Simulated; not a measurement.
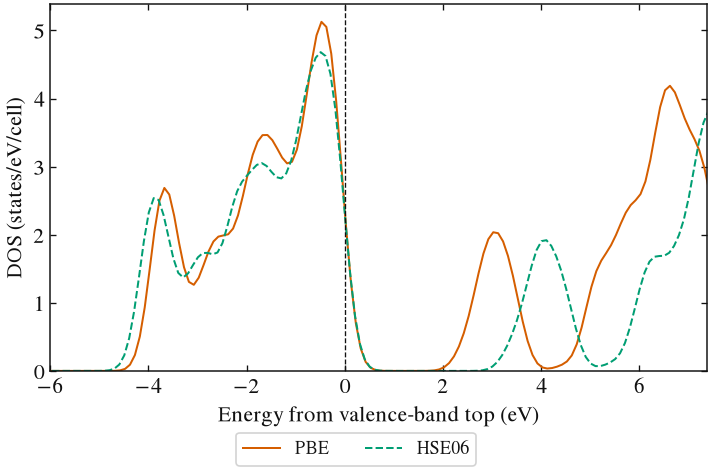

Total densities of states of CdI2-type CdI₂, space group P-3m1 (No. 164), 3 atoms in the cell (a = 4.244 Å, c = 6.859 Å (hexagonal axes)), by two methods on the same cell. The DOS curves are built from the levels of the k mesh with Gaussians 0.55 eV wide, which also blur the band edges; ripples of that width can come from the mesh. Each is counted from its own valence-band top.

How do the methods compare?

PBE gives a gap of 2.38 eV and HSE06 gives a gap of 3.36 eV.

Settings. PBE: built-in PAW, no spin polarisation, no spin-orbit coupling, 7×7×4 k mesh, 420 eV cutoff, Fermi-Dirac smearing of 0.05 eV. HSE06: built-in PAW, no spin polarisation, no spin-orbit coupling, 6×6×4 k mesh, 420 eV cutoff, Fermi-Dirac smearing of 0.05 eV.

Gaps are the smallest over all k points computed. Spin-orbit coupling is left out, which matters for I. LDA, GGA and most meta-GGA functionals understate gaps. HSE06: the PAW data sets were made with another functional.

Wall times with 3 atoms in the input: PBE band structure, 14 s on one thread of Intel Xeon at 2.3 GHz; HSE06 band structure, 94 s on one NVIDIA H100 GPU, with 2 threads of AMD EPYC 7R13 (Zen 3). This isn't a like-for-like benchmark. The hosts were shared, so the times are rough. The program was a development build.
